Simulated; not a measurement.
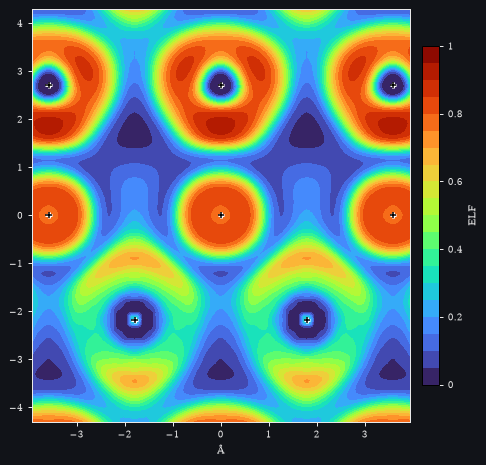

The ELF on a plane through atoms (crosses mark nuclei in the plane).

All numbers below come from DFT PBEsol, scalar-relativistic, plane waves, PAW.

Candidates:
A. HfGeS, a = 3.58 Å, b = 3.58 Å, c = 7.90 Å, α = 90.00°, β = 90.00°, γ = 90.00°. Space group P4/nmm.
B. YAlGe, a = 3.82 Å, b = 9.75 Å, c = 5.43 Å, α = 90.00°, β = 90.00°, γ = 90.00°. Space group Cmcm; computed pressure about 20 GPa in this cell.

Q: Which candidate gave the map?

A: Candidate A: HfGeS on the (010) plane of the conventional cell, which holds Hf, Ge and S. Hf–Ge (2.82 Å): the ELF peaks at about 0.60 in the valence shell of Ge, 1.2 Å from its nucleus, and is about 0.40 at the midpoint. Hf–S (2.71 Å): the ELF peaks at about 0.90 in the valence shell of S, 0.9 Å from its nucleus, and is about 0.40 at the midpoint.

Of two timed runs behind this (inputs of 6 atoms), the shorter took 59 s of wall time and the longer 4.5 min, on one thread of Arm Neoverse V1 or Intel Xeon 6975P-C (Granite Rapids). The hosts were shared, so the times are rough. The program was a development build.
